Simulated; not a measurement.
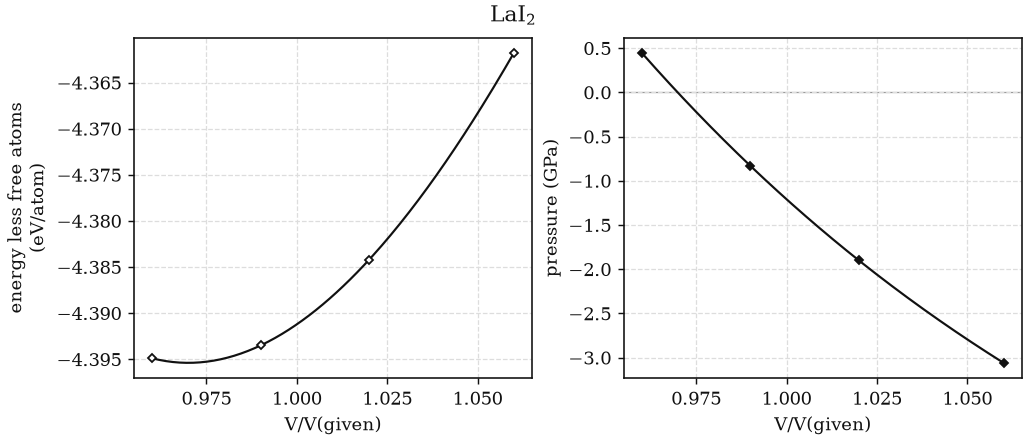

Method: periodic Kohn-Sham DFT of a crystal at fixed atoms, scaled to the stated factor times the given cell; pressure positive in compression, energy less spherical unpolarised free atoms. Level: PBEsol.

- method: all-electron LAPW
- relativity: scalar
- k mesh: 9×9×9
- occupations: Fermi–Dirac
- smearing width: 0.02 eV
- basis error target: 1 (meV/atom)
- nucleus: Gaussian

Cell as given: a = 7.515 Å, b = 7.515 Å, c = 7.515 Å, α = 149.75°, β = 149.75°, γ = 43.31°; 3 atoms.

Figure. Energy less free atoms and pressure against V/V(given) for LaI₂, space group I4/mmm (No. 139).

V(given) is 35.81 Å³/atom.

The energy less free atoms rises from −4.3949 eV/atom at V/V(given) 0.96 to −4.3618 eV/atom at 1.06. The pressure falls from 0.444 GPa at V/V(given) 0.96 to −3.059 GPa at 1.06, and changes sign near 0.97.

Keep in mind: no spin-orbit coupling on heavy atoms; shape and atomic fractions are frozen while scaling, which makes layered, chain and framework solids too stiff.

Run times: 4 timed runs behind this (inputs of 3 atoms) needed 23 to 25 s of wall time each, on one thread of Intel Xeon Platinum 8559C (Emerald Rapids). The hosts were shared with other jobs. The program was a development build.
